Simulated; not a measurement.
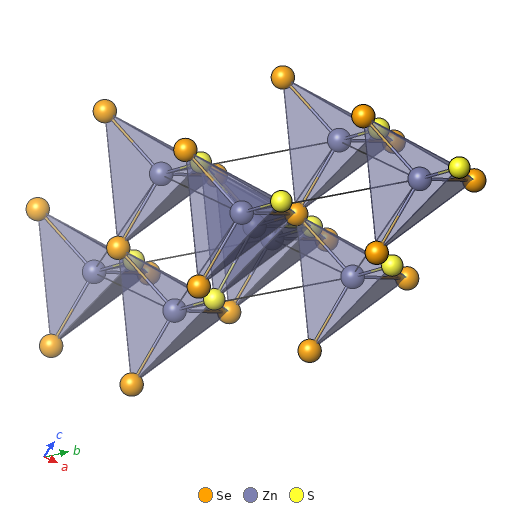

System: Zn₂SeS, space group R3m (No. 160). The picture shows the cell.

Structure:
```xyz
4
Lattice="1.9537 1.1280 6.3837 -1.9537 1.1280 6.3837 0.0000 -2.2560 6.3837" Properties=species:S:1:pos:R:3 pbc="T T T"
Se    0.0000    0.0000   11.9603
Zn    0.0000    0.0000    9.5061
Zn    0.0000    0.0000    0.0717
S     0.0000    0.0000    2.4006
```

Computed with an electronic-structure code: Born effective charges by linear response at the zone centre, in units of the proton charge, Cartesian axes of the given cell; plane-wave DFT, no spin polarisation. Level: PBEsol.

- k mesh: 8×8×8
- occupations: fixed
- potentials: built-in PAW
- wave cutoff: 420 eV
- density cutoff: 1680 eV
- program settings: xc grid level 2, xc grid task field_response

Describe the result: the mean Born effective charge of each atom. The cases: Se; Zn 1; Zn 2; S.

The largest in size is that of S, −2.12 e, and the charges add up to 0.00 e. The diagonal components of each atom differ by at most 0.07 e.

```tsv
atom	mean Born effective charge (e)	Born charge xx (e)	Born charge zz (e)
Se	-1.91	-1.912	-1.893
Zn 1	2.05	2.032	2.100
Zn 2	1.97	1.986	1.932
S	-2.12	-2.107	-2.138
```

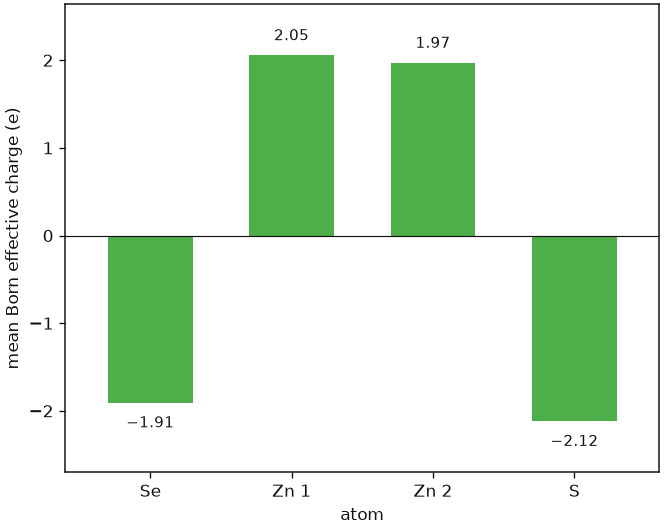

Run time: a run of the calculation behind this (4 atoms in its input) needed 2.3 min on 2 threads of Intel Xeon Platinum 8375C (Ice Lake), with a peak memory of 1.8 GiB. Launch command: `dft run input.yaml --threads 2 --pin off --max-ram 5632MiB --backend cpu --events-out ev --progress --plain --runs-dir out`. The host was shared with other jobs. The program was a development build.
